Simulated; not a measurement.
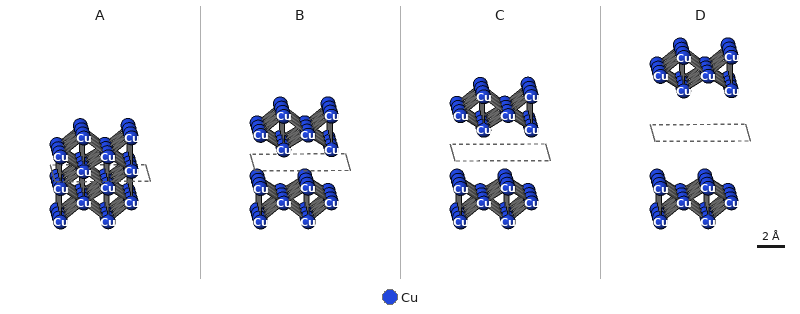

Frames of a one-coordinate scan of a crystal of Cu (Fm-3m). The picture is a ball-and-stick view of the layers on both sides of the dashed plane, seen from the side, nearly along that plane.

The calculation used DFT PBEsol, scalar-relativistic, plane waves, PAW. Set-up: plane-wave cutoff 420 eV; k-point mesh 13 × 18 × 5; occupations gaussian; smearing width 0.15 eV; no spin polarisation. Energies (free energies at the smearing named) are counted from the cell as listed in its source, which wasn't relaxed.

What is being scanned?

Answer. The crystal is pulled apart rigidly along the normal of the (0 1 1) plane of the conventional cell, at a cut between a plane of Cu below and one of Cu above, 1.28 Å apart. In the frames the opening is −0.15 Å (A), 1.50 Å (B), 3.00 Å (C), 6.00 Å (D). One cut stands in each cell, which starts 10.2 Å high; nothing is relaxed, and the dashed outline marks the cut. Their energies are 0.032 J/m², 2.942 J/m², 3.912 J/m², 4.030 J/m².

Timing: 12 of the runs behind this (PBEsol single point; inputs of 8 atoms) took 23 to 65 s of wall time each (median 34 s), on 2 threads of Intel Xeon 6975P-C (Granite Rapids). The hosts were shared with other jobs. The program was a development build.
